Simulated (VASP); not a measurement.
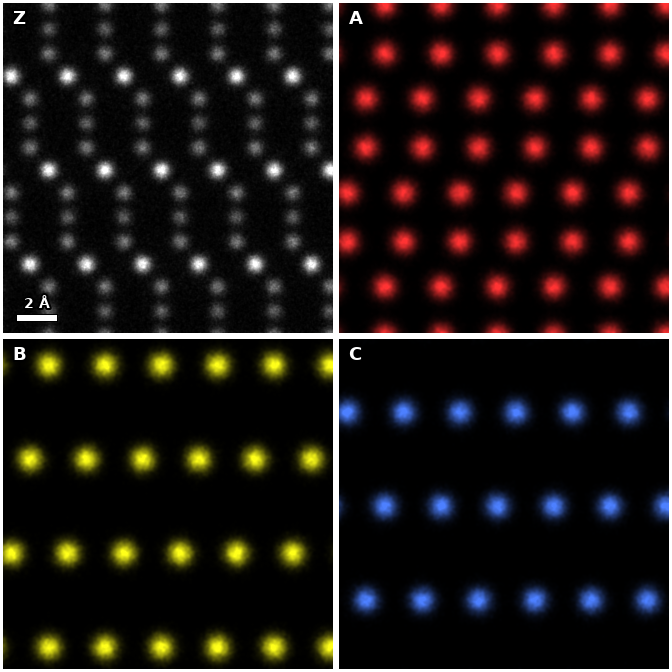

MgCN2 (R-3m, No. 166) along [100]. Panel Z: The image is simulated as a sum over atoms of Z^1.6, blurred by a 0.60 Å probe (no channelling). The probe carries 15 % of its weight in a tail 2.5 times as wide. Shot noise was added. The other panels are simulated element maps (the number of atoms of one element along the beam, blurred by 0.9 Å, with counting noise; each on its own scale, no channelling). Structure: a cell listed in the Materials Project, as set up for an electronic-structure calculation.

```xyz
12
Lattice="3.2601 0.0000 0.0000 -1.6300 2.8233 0.0000 0.0000 0.0000 14.1470" Properties=species:S:1:pos:R:3 pbc="T T T"
Mg    0.0000    0.0000    0.0000
N     0.0000    1.8822    3.5829
N     0.0000    1.8822    1.1327
C     0.0000    1.8822    2.3578
Mg    1.6300    0.9411    4.7157
N     0.0000    0.0000    8.2986
N     0.0000    0.0000    5.8484
C     0.0000    0.0000    7.0735
Mg    0.0000    1.8822    9.4314
N     1.6300    0.9411   13.0143
N     1.6300    0.9411   10.5641
C     1.6300    0.9411   11.7892
```

Question: Which element does each lettered map show?

Answer: A: N, B: C, C: Mg. The projected cell (2.82 × 4.81 Å, 101°) holds 4 columns: 2 of N, 1 of Mg and 1 of C. No column is shared by two of the mapped elements.

Run time: the PBE single point behind this (4 atoms in its input) took 95 s (wall time) on one MPI rank of Intel Xeon Platinum 8559C (Emerald Rapids). Launch command: `mpirun -np 1 vasp_std > vasp.out`. The host was shared, so the time is rough.
